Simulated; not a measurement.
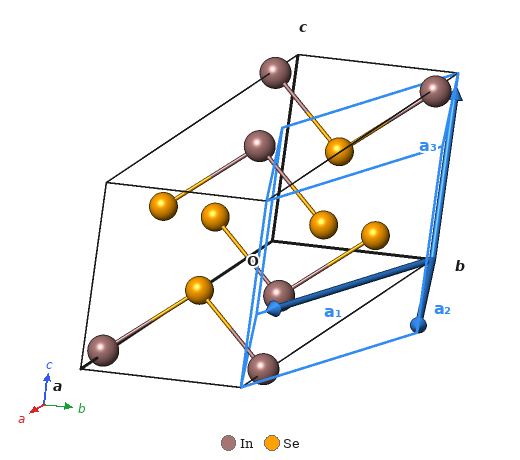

The conventional cell (thin) and a primitive cell (coloured, vectors a₁, a₂, a₃, drawn from the corner at b). Crystal: InSe, coordinates from a relaxation with DFT PBE+D3(BJ), scalar-relativistic, plane waves, PAW. The drawing is computed from the coordinates (standard cell, symmetry found to 0.002 Å).

a = 11.893 Å, b = 4.139 Å, c = 4.497 Å, α = 90.00°, β = 110.79°, γ = 90.00°.

> What is the centring, and how are the primitive vectors built?

C, C-centred monoclinic, with lattice points at (0, 0, 0), (1/2, 1/2, 0). a₁ = 1/2 a − 1/2 b; a₂ = 1/2 a + 1/2 b; a₃ = c.

> Give the primitive cell's size and content.

Edges 6.296, 6.296, 4.497 Å; angles 109.58°, 109.58°, 38.37°; volume 103.46 Å³, 1/2 of the conventional cell; 4 of its 8 atoms.

A run of the PBE+D3(BJ) cell relaxation behind this (4 atoms in its input) took 6.1 min on one thread of Intel Xeon at 2.5 GHz (Skylake/Cascade Lake), with a peak memory of 0.63 GiB. The host was shared, so the time is rough. The program was a development build.
